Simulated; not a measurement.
**Two runs on ZnCl2**

System: ZnCl2 (3 atoms in the cell).
Method of the first run: DFT, LDA, plane waves, PAW, no spin polarisation.

The structure derives from an entry of the Crystallography Open Database. The geometry comes from this level: r2scan-rvv10. Text and figures count atoms from 1; the logs count them from 0 in places.

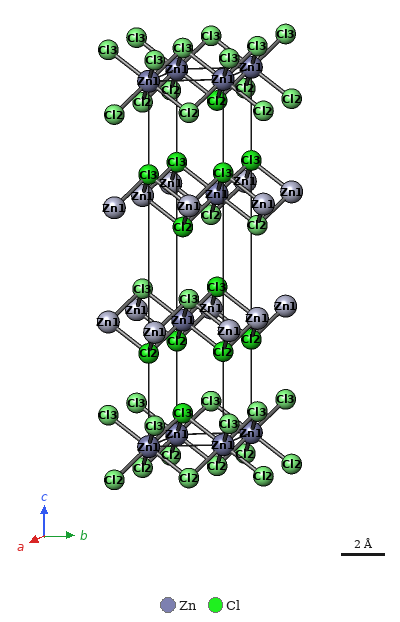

The structure as given in the input (ball-and-stick view of the cell 3 times as large as that of the calculation, set on its symmetry axes, seen slightly off an axis; neighbours outside the cell are drawn fainter; atoms are numbered from 1 in the order of the input).

### Input file, the first run
```yaml
crystal:
  lattice:
    - [1.7672691632, 1.0203333271, 5.8091231931]
    - [-1.7672691632, 1.0203333271, 5.8091231931]
    - [0.0, -2.0406666542, 5.8091231931]
  atoms:
    - { symbol: Zn, position: [0.0, 0.0, 0.0] }
    - { symbol: Cl, position: [0.2551240662, 0.2551240662, 0.2551240662] }
    - { symbol: Cl, position: [0.7448759338, 0.7448759338, 0.7448759338] }
kpoints:
  mp_grid: { grid: [8, 8, 8] }
  band_path:
    path:
      - [0.0, 0.0, 0.0]
      - [0.5, 0.5, 0.5]
      - [0.8127662971, 0.1872337029, 0.5]
      - [0.5, -0.1872337029, 0.1872337029]
      - [0.5, 0.0, 0.0]
      - [0.3436168514, -0.3436168514, 0.0]
      - [0.6563831486, 0.0, 0.3436168514]
      - [0.5, 0.0, 0.5]
      - [0.328125, 0.458333, 0.458333]
    npoints: 1
hamiltonian:
  xc: lda
scf:
  occupations: { method: fixed }
  n_extra_bands: 4
output:
  forces: true
  stress: true
  eigenvalues: true
```

Launched with:
```bash
dft run input.yaml --threads 2 --pin off --max-ram 2211MiB --backend cpu --events-out ev --progress --plain --runs-dir out
```

Hardware: 2 threads of an x86-64 CPU, shared host.

### Output, shortened to warnings, some set-up lines, iterations and results (the first run)
```
Basis set: ecut = 420 eV, 1219 PW (Γ), FFT grids on a1−a3, a2−a3, a3
Symmetry: 12 space group operations
k-points: 65 of 512
Initial density: superposition of atomic densities (neutral atoms: chi_scale 0, normalization atom), corrected by the library's trained network
[...]
SCF iter   1: F=—  HF=-5337.646390 eV  |F-HF|=—  |Δ(HF+E_count)|=         —  Δρ=8.79e-3  dr2=4.11e-2  ethr=1.77e-3  ⟨swp⟩=5.0  Hψ=5137  notcnv=0  defer=126
SCF iter   2: F=—  HF=-5337.633715 eV  |F-HF|=—  |Δ(HF+E_count)|=   1.27e-2  Δρ=2.94e-3  dr2=3.79e-3  ethr=1.58e-4  ⟨swp⟩=2.0  Hψ=2444  notcnv=0  defer=130
SCF iter   3: F=—  HF=-5337.632809 eV  |F-HF|=—  |Δ(HF+E_count)|=   9.06e-4  Δρ=1.49e-3  dr2=9.54e-4  ethr=1.46e-5  ⟨swp⟩=2.2  Hψ=1714  notcnv=0  defer=130
SCF iter   4: F=—  HF=-5337.632607 eV  |F-HF|=—  |Δ(HF+E_count)|=   2.02e-4  Δρ=4.38e-4  dr2=1.43e-4  ethr=3.67e-6  ⟨swp⟩=2.0  Hψ=1588  notcnv=0  defer=130
SCF iter   5: F=—  HF=-5337.632571 eV  |F-HF|=—  |Δ(HF+E_count)|=   3.62e-5  Δρ=1.02e-4  dr2=4.80e-6  ethr=5.52e-7  ⟨swp⟩=2.0  Hψ=1820  notcnv=0  defer=21
SCF iter   6: F=—  HF=-5337.632564 eV  |F-HF|=—  |Δ(HF+E_count)|=   6.76e-6  Δρ=2.61e-5  dr2=1.83e-7  ethr=1.85e-8  ⟨swp⟩=2.0  Hψ=1820  notcnv=0
SCF iter   7: F=-5337.632564 eV  HF=-5337.632564 eV  |F-HF|=4.88e-10  |Δ(HF+E_count)|=   7.65e-8  Δρ=2.88e-6  dr2=1.34e-9  ethr=3.85e-10  ⟨swp⟩=5.6  Hψ=5242  notcnv=0
SCF 1 converged in 7 iterations: F = -5337.632564 eV  dr2 = 1.34e-9
NSCF: frozen V_eff on 9 k-points
SCF converged after 7 iterations
Free energy (F): -5337.632564 eV
Harris-Foulkes:  -5337.632564 eV  (|F-HF|=4.88e-10)
Internal energy: -5337.632564 eV  (E = F + TS)
E sigma→0 (E₀):  -5337.632564 eV
Fermi energy:    3.069354 eV
--- Per-component energies (eV) ---
  E_band       = -44.965713
  E_kinetic    = 452.815418
  E_local      = -2726.833031  (includes V_loc(G=0)·N_el)
  E_nonlocal   = 682.151633
  E_hartree    = 1121.807338
  E_xc         = -345.585973
  E_vxc        = -294.303915  (∫ρ·V_xc dr)
  E_paw        = -3011.346060  (= ΣΔE_a)
  E_vpaw       = -402.409953  (= ΣTr[D̂ρ^β])
  E_aug_tail   = -0.000180  (compensation charges beyond the density's cutoff)
  E_ewald      = -1512.579833
  E_core_change = 1.938125  (= ΣΔE_core)
  E_smearing   = -0.000000  (= −TS)
  E_closure    = -0.000000  (closes the sum)
  Σ components = -5337.632564   (vs F -5337.632564, Δ=0.00e0)
--- Forces (eV/Å), atoms counted from 1 ---
  atom   1  Zn     0.00000000     0.00000000     0.00000000
  atom   2  Cl     0.00000000    -0.00000000     0.29750737
  atom   3  Cl    -0.00000000     0.00000000    -0.29750737
  max |Σ_I F_I| component: 9.25e-18 eV/Å
--- Stress (GPa, compression-positive) ---
       -2.998250       0.000000       0.000000
        0.000000      -2.998250       0.000000
        0.000000       0.000000      -2.549999
  P = ⅓ Tr σ = -2.8488 GPa (-28.488 kbar)
```

The second run used a changed input.

### The two runs side by side

| quantity | the first run | the second run |
| --- | --- | --- |
| outcome | converged | converged |
| free energy per atom (eV) | −1779.2109 | −1832.2445 |
| gap on the mesh (eV) | 3.98 | 4.99 |
| pressure (GPa) | −2.85 | 0.94 |
| largest force (eV/Å) | 0.298 | 0.019 |
| SCF iterations | 7 | 7 |
| irreducible k-points | 65 | 65 |
| plane waves at Γ | 1219 | 1617 |
| wall time (shared host) | 2.8 s | 6.5 s |

Which change of the input explains these differences?

The change (lines with − go, lines with + come):
```diff
-  xc: lda
+  xc: r2scan
```

The total energies belong to different methods, so their difference says nothing on which is more stable or more accurate. The gap on the mesh goes from 3.98 to 4.99 eV. The pressure goes from −2.85 to 0.94 GPa. The largest force goes from 0.298 to 0.019 eV/Å. The functional changes from LDA to r2SCAN. The number of SCF iterations is the same. The default cutoff goes from 420 to 500 eV with the change. The plane waves at Γ go from 1219 to 1617.

### Output, shortened to warnings, some set-up lines, iterations and results (the second run)
```
Basis set: ecut = 500 eV, 1617 PW (Γ), FFT grids on a1−a3, a2−a3, a3, exchange–correlation on 108×108×180 points (64 copies of the dense FFT grid, shifted against one another)
Symmetry: 12 space group operations
k-points: 65 of 512
Initial density: superposition of atomic densities (neutral atoms: chi_scale 0, normalization atom), corrected by the library's trained network
[...]
SCF iter   1: F=—  HF=-5496.730444 eV  |F-HF|=—  |Δ(HF+E_count)|=         —  Δρ=1.16e-2  dr2=3.90e-2  dr2_τ=9.62e-3  ethr=1.77e-3  ⟨swp⟩=4.8  Hψ=5247  notcnv=0  defer=103
SCF iter   2: F=—  HF=-5496.735514 eV  |F-HF|=—  |Δ(HF+E_count)|=   5.07e-3  Δρ=2.68e-3  dr2=4.32e-3  dr2_τ=2.50e-4  ethr=1.50e-4  ⟨swp⟩=2.0  Hψ=2470  notcnv=0  defer=130
SCF iter   3: F=—  HF=-5496.733613 eV  |F-HF|=—  |Δ(HF+E_count)|=   1.90e-3  Δρ=2.54e-3  dr2=1.75e-3  dr2_τ=2.25e-5  ethr=1.66e-5  ⟨swp⟩=2.0  Hψ=1950  notcnv=0  defer=130
SCF iter   4: F=—  HF=-5496.733761 eV  |F-HF|=—  |Δ(HF+E_count)|=   1.48e-4  Δρ=8.40e-4  dr2=6.38e-4  dr2_τ=1.72e-5  ethr=6.72e-6  ⟨swp⟩=2.4  Hψ=1786  notcnv=0  defer=130
SCF iter   5: F=—  HF=-5496.733627 eV  |F-HF|=—  |Δ(HF+E_count)|=   1.34e-4  Δρ=1.40e-4  dr2=1.02e-5  dr2_τ=2.64e-7  ethr=2.45e-6  ⟨swp⟩=2.0  Hψ=1565  notcnv=0  defer=129
SCF iter   6: F=—  HF=-5496.733625 eV  |F-HF|=—  |Δ(HF+E_count)|=   2.60e-6  Δρ=3.84e-5  dr2=8.26e-7  dr2_τ=1.09e-7  ethr=3.91e-8  ⟨swp⟩=2.0  Hψ=1521  notcnv=0  defer=3
SCF iter   7: F=-5496.733625 eV  HF=-5496.733625 eV  |F-HF|=1.05e-8  |Δ(HF+E_count)|=   1.06e-7  Δρ=9.34e-6  dr2=4.51e-8  dr2_τ=1.37e-9  ethr=3.85e-10  ⟨swp⟩=7.1  Hψ=6061  …
SCF 1 converged in 7 iterations: F = -5496.733625 eV  dr2 = 4.51e-8
NSCF: frozen V_eff on 9 k-points
SCF converged after 7 iterations
Free energy (F): -5496.733625 eV
Harris-Foulkes:  -5496.733625 eV  (|F-HF|=1.05e-8)
Internal energy: -5496.733625 eV  (E = F + TS)
E sigma→0 (E₀):  -5496.733625 eV
Fermi energy:    2.917439 eV
--- Per-component energies (eV) ---
  E_band       = -50.352325
  E_kinetic    = 452.289265
  E_local      = -2725.438644  (includes V_loc(G=0)·N_el)
  E_nonlocal   = 680.543837
  E_hartree    = 1128.417889
  E_xc         = -330.887694
  E_vxc        = -320.694737  (∫ρ·V_xc dr)
  E_paw        = -3188.623029  (= ΣΔE_a)
  E_vpaw       = -410.391833  (= ΣTr[D̂ρ^β])
  E_aug_tail   = 0.000018  (compensation charges beyond the density's cutoff)
  E_vtau       = 16.505863  (kinetic-family band-sum trace: ∫τ·v_τ [+ j·A + Jᵃ·Aᵃ] dr)
  E_ewald      = -1512.579833
  E_core_change = -0.455432  (= ΣΔE_core)
  E_smearing   = -0.000000  (= −TS)
  E_closure    = 0.000000  (closes the sum)
  Σ components = -5496.733625   (vs F -5496.733625, Δ=0.00e0)
--- Forces (eV/Å), atoms counted from 1 ---
  atom   1  Zn     0.00000000     0.00000000     0.00000000
  atom   2  Cl     0.00000000    -0.00000000     0.01908313
  atom   3  Cl    -0.00000000     0.00000000    -0.01908313
  max |Σ_I F_I| component: 3.47e-18 eV/Å
--- Stress (GPa, compression-positive) ---
        0.968383       0.000000       0.000000
        0.000000       0.968383       0.000000
        0.000000       0.000000       0.896525
  P = ⅓ Tr σ = 0.9444 GPa (9.444 kbar)
```
